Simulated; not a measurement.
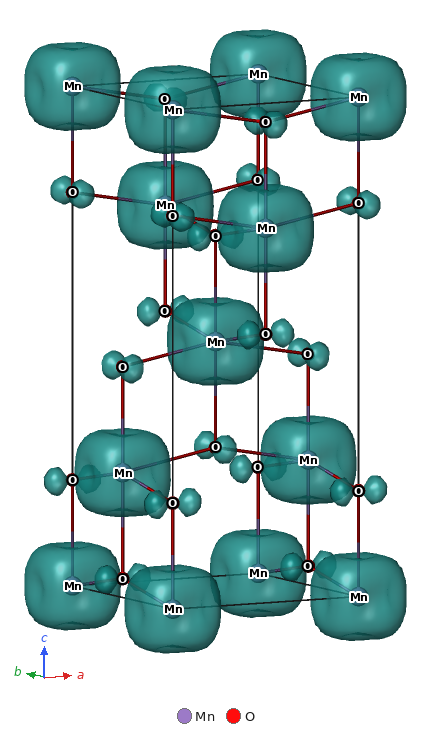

Figure. MnO2. Isosurface of the spin density (up minus down) at +0.2 e/Å³ (teal), seen at an oblique angle. Sticks mark near contacts.

Space group I4₁/amd; the SCF solution may not be the lowest one; the program warned that another magnetic order may lie lower; spin-polarised.

Computed with DFT r2SCAN, scalar-relativistic, plane waves, PAW.

### Describe the spin distribution.

The spin density sits on Mn: +2.5 μB (×4) in one cell of 12 atoms, with smaller moments on other sites: O (up to +0.06 μB): parallel moments (a ferromagnetic arrangement) in this solution. The cell of the calculation (6 atoms) carries 6.0 μB of net spin moment.

Timing: the r2SCAN cell relaxation behind this (6 atoms in its input) needed 11 min of wall time on one thread of Intel Xeon Platinum 8375C (Ice Lake), with a peak memory of 1.4 GiB. The host was shared, and the program was a development build.
